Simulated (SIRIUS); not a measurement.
## AlRh: 7 runs along one coordinate

System: AlRh (Pm-3m, 2 atoms in the cell).
Method: Kohn-Sham DFT of a periodic cell, PBEsol, dojo-sr-pbesol-0.4.1-standard, no spin polarisation (SIRIUS 7.10.0).

The 7 runs differ only in the geometry, by an even scaling of the cell at fixed fractional positions. The structure derives from a Materials Project entry.

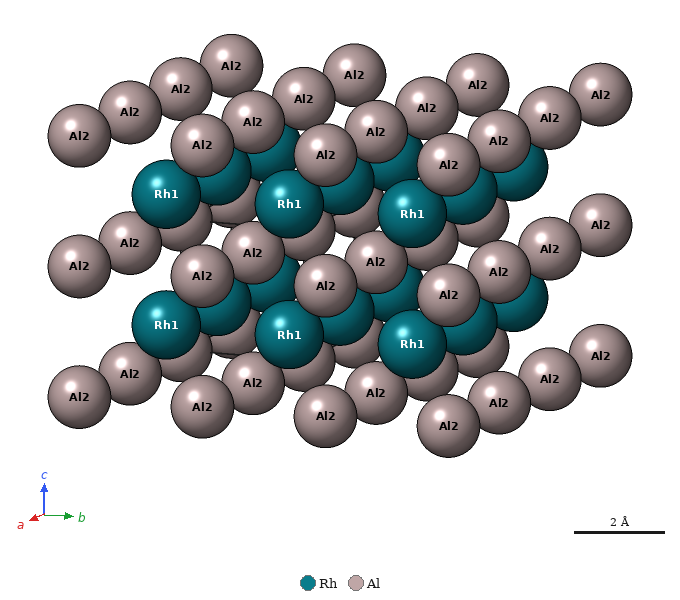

Figure 1. The structure of run 4 (spheres-only view of the cell of the calculation, repeated 3 × 3 × 2, seen slightly off an axis; atoms are numbered from 1 in the order of the input). An atom can appear more than once, as a periodic image.

### Input of run 4
```
{
  "control": {
    "processing_unit": "cpu",
    "verbosity": 2,
    "num_bands_to_print": 17,
    "print_forces": true,
    "print_stress": true
  },
  "parameters": {
    "electronic_structure_method": "pseudopotential",
    "xc_functionals": ["XC_GGA_X_PBE_SOL", "XC_GGA_C_PBE_SOL"],
    "gk_cutoff": 9.4,
    "pw_cutoff": 18.8,
    "ngridk": [9, 9, 9],
    "shiftk": [0, 0, 0],
    "smearing": "fermi_dirac",
    "smearing_width": 0.0018374661,
    "num_bands": 17,
    "num_mag_dims": 0,
    "num_dft_iter": 100,
    "energy_tol": 1e-08,
    "density_tol": 1e-06
  },
  "iterative_solver": {
    "type": "davidson",
    "min_tolerance": 1e-09,
    "tolerance_scale": [0.1, 0.25]
  },
  "mixer": {
    "type": "anderson",
    "beta": 0.7,
    "max_history": 8
  },
  "settings": {
    "tol_ne": 1e-10,
    "pseudo_grid_cutoff": 6.5
  },
  "unit_cell": {
    "lattice_vectors": [
      [5.626324052994, 0.0, 0.0],
      [0.0, 5.626324052994, 0.0],
      [0.0, 0.0, 5.626324052994]
    ],
    "atom_coordinate_units": "lattice",
    "atom_types": ["Rh", "Al"],
    "atom_files": {
      "Rh": "Rh.json",
      "Al": "Al.json"
    },
    "atoms": {
      "Rh": [
        [0.5, 0.5, 0.5]
      ],
      "Al": [
        [0.0, 0.0, 0.0]
      ]
    }
  }
}
```

Command:
```bash
upf_to_json Rh.upf
upf_to_json Al.upf
OMP_NUM_THREADS=1 sirius.scf --input=sirius.json --output=out.json --task=0
```

Run 6 differs from it as follows:
```diff
-      [5.626324052994, 0.0, 0.0],
-      [0.0, 5.626324052994, 0.0],
-      [0.0, 0.0, 5.626324052994]
+      [5.700363123258, 0.0, 0.0],
+      [0.0, 5.700363123258, 0.0],
+      [0.0, 0.0, 5.700363123258]
```

### Results, with one run withheld

| run | volume per atom (Å³) | free energy per atom, from the lowest run given (meV) | pressure (GPa) |
| --- | --- | --- | --- |
| 1 | 12.404 | 29.19 | 13.66 |
| 2 | 12.668 | 11.19 | 8.16 |
| 3 | 12.932 | 1.76 | 3.24 |
| 4 | 13.196 | 0.00 | −1.16 |
| 5 | 13.460 | 5.11 | −5.10 |
| 6 | 13.724 | ? | ? |
| 7 | 13.988 | 33.11 | −11.78 |

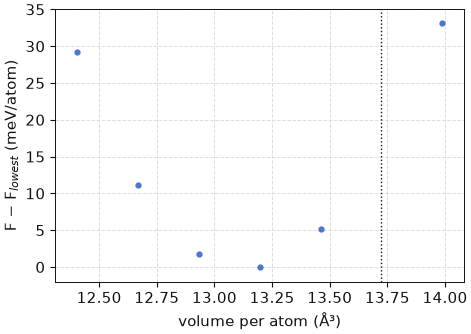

Figure 2. Free energy per atom of the runs given; the dotted line marks run 6.

Estimate the energy of run 6 from the others.

A cubic polynomial in V^(−2/3) (the Birch–Murnaghan form), fitted to the 6 runs given, misses them by under 0.01 meV per atom. With x = V^(−2/3) − 0.18003 Å⁻², it reads F = −0.1646 + 404.69 x + 6.0875e+05 x² + 8.7072e+05 x³ (meV per atom). At run 6 it gives 16.36 meV per atom, and the run itself gives 16.36. The slope of the fit gives a pressure −dF/dV of −8.56 GPa there, and the run prints −8.62 GPa. The two needn't agree exactly: the fit is approximate, and the printed stress carries an error of its own. The fit has its minimum at 13.128 Å³ per atom, where V d²F/dV² gives 213 GPa: the bulk modulus at this level, since symmetry fixes the shape and the positions.

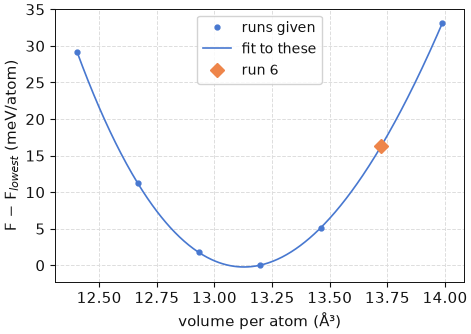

Figure 3. The fit and the withheld run.

### Some lines of the output (run 6)
```
[...]
[find] Efermi                         :       0.59631628
[find] Total energy                   :    -119.61503304 (Ha),    -239.23006609 (Ry)
[find] Free energy (E-TS)             :    -119.61513180 (Ha),    -239.23026360 (Ry)
[find] Efermi                         :       0.59641990
[find] Total energy                   :    -119.61503308 (Ha),    -239.23006616 (Ry)
[find] Free energy (E-TS)             :    -119.61513183 (Ha),    -239.23026365 (Ry)
[find] Efermi                         :       0.59642480
[find] Total energy                   :    -119.61503309 (Ha),    -239.23006618 (Ry)
[find] Free energy (E-TS)             :    -119.61513183 (Ha),    -239.23026366 (Ry)
[find] Efermi                         :       0.59642915
[find] Efermi                         :       0.59642874
[find] Efermi                         :       0.59642886
[find] Total energy                   :    -119.61503309 (Ha),    -239.23006619 (Ry)
[find] Efermi                         :       0.59642908
```

Cost: 7 timed runs behind this (PBEsol single point; inputs of 2 atoms) took 24 to 31 s of wall time each (median 25 s), on one thread of Arm Neoverse V2. The hosts were shared with other jobs.
